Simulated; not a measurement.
System: RbLaS₂, space group R-3m (No. 166).

The given structure:
```
CELL_PARAMETERS angstrom
2.14800 1.24015 7.64333
-2.14800 1.24015 7.64333
0.00000 -2.48030 7.64333
ATOMIC_POSITIONS crystal
Rb 0.00000 0.00000 0.00000
La 0.50000 0.50000 0.50000
S 0.23370 0.23370 0.23370
S 0.76630 0.76630 0.76630
```

Calculation: periodic Kohn-Sham DFT of a crystal at fixed atoms, scaled to the stated factor times the given cell; pressure positive in compression, energy less spherical unpolarised free atoms. Level: LDA.

- method: all-electron LAPW
- relativity: scalar
- k mesh: 7×7×7
- occupations: Fermi–Dirac
- smearing width: 0.01 eV
- basis error target: 0.5 (meV/atom)
- nucleus: Gaussian

V(given) is 30.54 Å³/atom.

What does the calculation give for the energy less free atoms and pressure against V/V(given)? The V/V(given) takes the values 0.94, 0.98, 1.00, 1.01, 1.04.

The energy less free atoms rises from −5.9109 eV/atom at V/V(given) 0.94 to −5.8669 eV/atom at 1.04. The pressure falls from 0.155 GPa at V/V(given) 0.94 to −4.355 GPa at 1.04, and changes sign near 0.94. The volume at zero pressure from a fit of the pressures is 28.8 Å³/atom. The bulk modulus from that fit is 54.3 GPa.

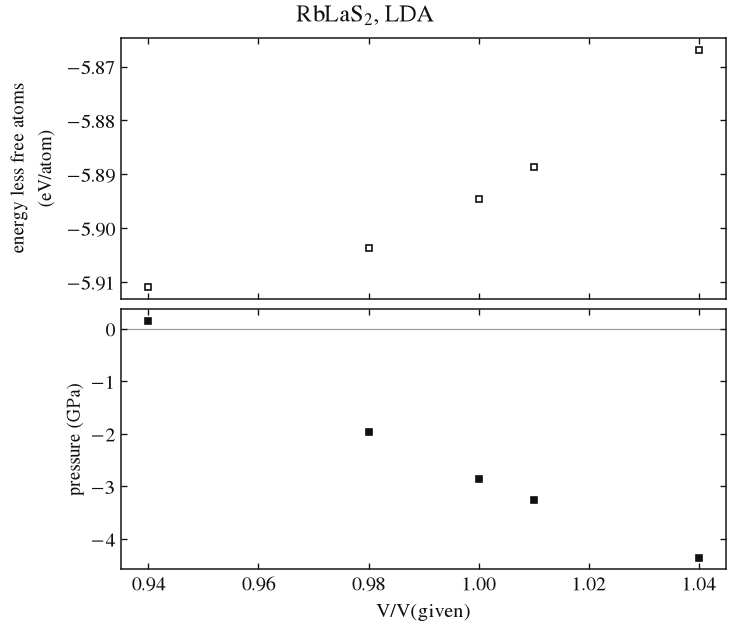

Note: no spin-orbit coupling on heavy atoms; the atomic fractions, and in a volume scan the shape, are frozen while scaling, which makes layered, chain and framework solids too stiff.

Cost: 5 timed runs behind this (inputs of 4 atoms) needed 24 to 35 s of wall time each (median 25 s), on one thread of Intel Xeon 6975P-C (Granite Rapids). Launch command: `dft run input.yaml --threads 1 --pin off --max-ram 4096MiB --backend cpu --events-out ev --progress --plain --runs-dir out`. The hosts were shared, so the times are rough. The program was a development build.
